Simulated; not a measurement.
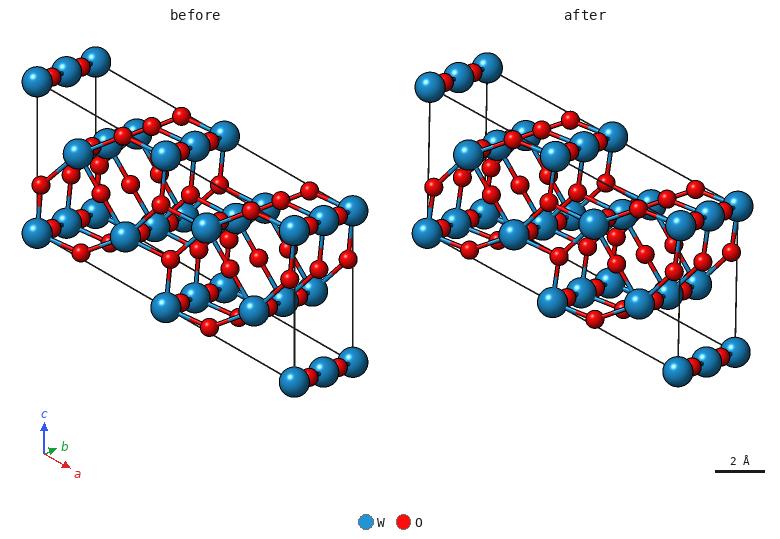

The structure of a crystal of W3O8 (set up in Cm) (coarse preliminary run) before (left) and after (right) a relaxation, at one scale.

Style: ball-and-stick. Shown: the conventional cell (2 times the calculation's cell), slightly off an axis. Lengths and directions refer to the drawn axes.

All numbers below come from DFT PBEsol, scalar-relativistic, plane waves, PAW. Set-up: plane-wave cutoff 420 eV; k-point mesh 4 × 4 × 4; occupations gaussian; smearing width 0.1 eV; collinear spin; cell and atoms relaxed; force threshold 0.05 eV/Å; at most 80 steps.

Question: Summarise the run.

Answer: The atom that moves furthest relative to the cell is an O atom (0.085 Å along [2 0 1]). Largest moves by element: O 0.085 Å, W 0.044 Å. The drawn cell changes as follows: a 12.519 → 12.076 Å (−3.5 %), b 7.739 → 7.570 Å (−2.2 %), c 6.260 → 6.040 Å (−3.5 %), β 117.4° → 115.1°; the volume changes by −7.1 %. Some distances before and after: W–W 3.416 → 3.208 Å, W–W 3.366 → 3.208 Å, O–W 2.042 → 1.890 Å, O–W 1.994 → 1.889 Å. Bond angles that change, for instance: O–W–O 72.7° → 79.3°, O–W–O 106.8° → 100.7°, W–O–W 135.3° → 140.9°. The space group (tolerance 0.01 Å) goes from Cm (No. 8) to Cmmm (No. 65). After 5 accepted moves (7 points after the start) the energy has fallen by 70.4 meV per atom. The largest force component goes from 1.8 to 0.012 eV/Å. Pressure: −17.23 GPa at the start and −0.04 GPa at the end. The SCF was repeated twice at an unchanged geometry on a basis and grid sized afresh for the cell, which shifted the energy by 2.6 meV per atom at most. The program noted that the starting moments weren't kept.

The PBEsol cell relaxation behind this (22 atoms in its input) took 6.7 min on 4 threads of virtual AMD Turin (Zen 5), with a peak memory of 2 GiB. The command was `dft run input.yaml --threads 4 --pin off --max-ram 10240MiB --backend cpu --events-out ev --progress --plain --runs-dir out`. The host was shared, and the program was a development build.
